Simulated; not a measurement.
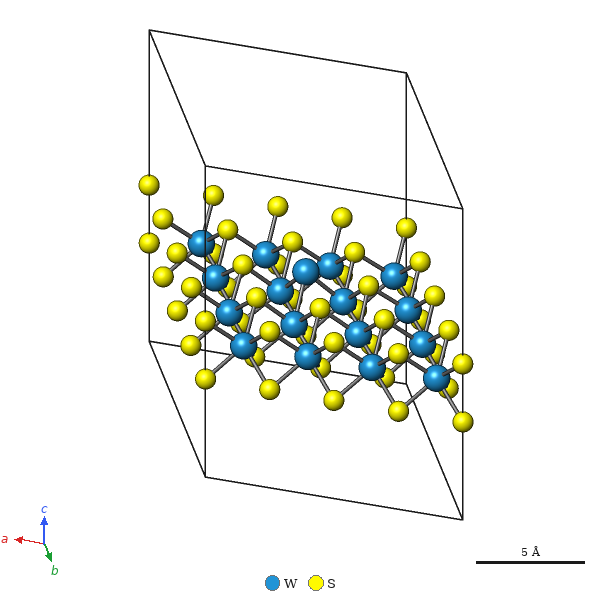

The image is a ball-and-stick drawing of a crystal, viewed from a general direction. Atoms at the boundary of the supercell (the box) are drawn once for each face, edge or corner they touch. The host is WS$_{2}$, in a cell of 48 sites, and the cell carries a charge of +1.

Name the defect and give its surroundings.

Tungsten on a sulfur site (an antisite). It is bonded to three W in a trigonal pyramidal arrangement at about 2.6 Å. Some metal-metal contacts may not be counted.

Method used: DFT PBE+D3(BJ), scalar-relativistic, plane waves, PAW. It ran with wavefunction cutoff 420 eV, a 2×2×2 sampling of the Brillouin zone, Gaussian smearing of 0.01 eV, collinear spins.

Does the defect carry a magnetic moment?

Yes, a net moment of 1.0 μB per cell in this solution, though bands are partly filled on the k-mesh, so it needn't be a moment of the defect.

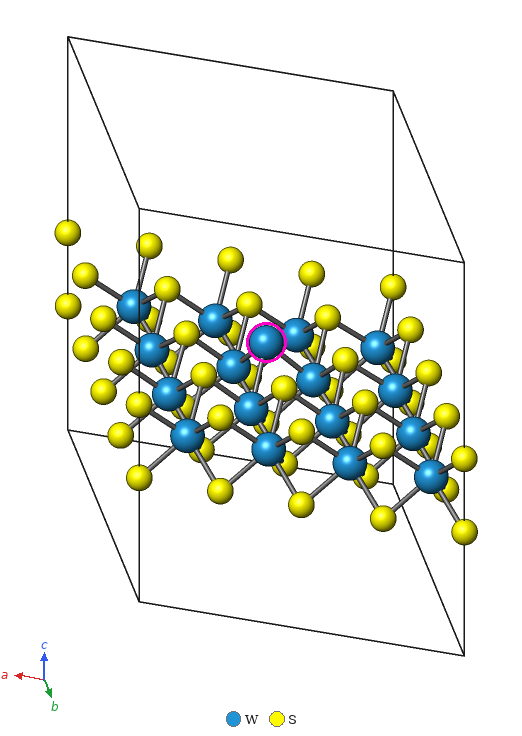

The same cell with a ring at the defect's site.

The atoms were relaxed in the host's cell with DFT PBE+D3(BJ), scalar-relativistic, plane waves, PAW.

Time and hardware: the PBE+D3(BJ) relaxation behind this (48 atoms in its input) took 8.5 min of wall time on 4 threads of Arm Neoverse V2, with a peak memory of 8.1 GiB. Launch command: `dft run input.yaml --threads 4 --pin off --max-ram 10240MiB --backend cpu --events-out ev --progress --plain --runs-dir out`. The machine was shared, so the time is rough. The program was a development build.
